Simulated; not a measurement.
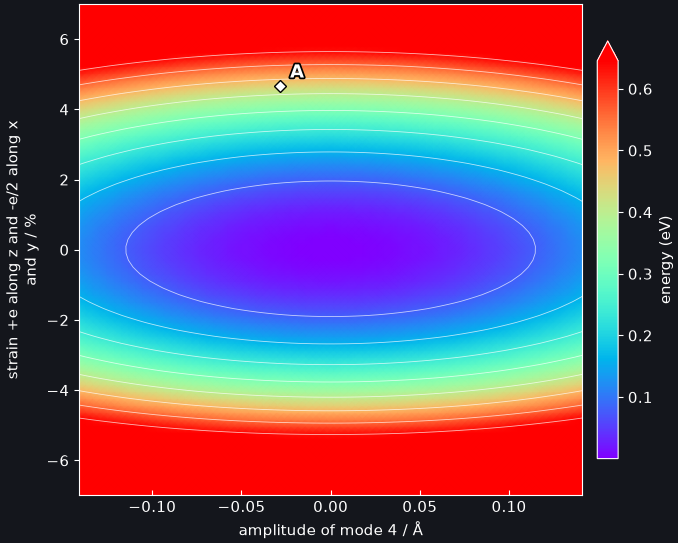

SiC (P6_3mc, No. 186; 8 atoms in the cell). 
- The energy is mapped over a normal mode and a strain (zone-centre modes of the 8-atom cell of this scan) (x along [1 0 0], y along [1 2 0], z along [0 0 1] of the conventional cell).
- Coordinates scanned: (1) amplitude of mode 4 (188 cm⁻¹), largest displacement in the unstrained cell; (2) strain +e along z and -e/2 along x and y.
- Nothing is relaxed (the pattern is fixed in fractional coordinates).
- Grid: 11 × 7 points; 42 points were computed and 35 follow by symmetry.
- Points are written as (first, second).
- Energies are in eV per cell, from the lowest grid point.
- Theory: DFT PBEsol, scalar-relativistic, plane waves, PAW. Settings: cutoff 520 eV, k-mesh 12×12×4 in the order of the run's cell vectors, gaussian smearing 0.05 eV, no spin polarisation.

In the figure: a smooth colour map with a few white contour lines, one colour for all values above the top of the scale, the point A. Between grid points the surface is interpolated.

**Which way does the force act at A, and how strong is it?**

A, at (−0.028 Å, 4.67 %), is not a stationary point. The computed force is 0.33 eV for each Å towards larger values of the first coordinate and 0.18 eV for each 1 % towards smaller values of the second coordinate.

PAW datasets: the set soft_1.

Run time: the run behind this (8 atoms in its input) took 11 min (wall time) on 2 threads of Intel Xeon Platinum 8488C (Sapphire Rapids). Command: `dft run input.yaml --threads 2 --pin off --max-ram 4096MiB --backend cpu --events-out ev --progress --plain --runs-dir out`. The host was shared, so the time is rough. The program was a development build.
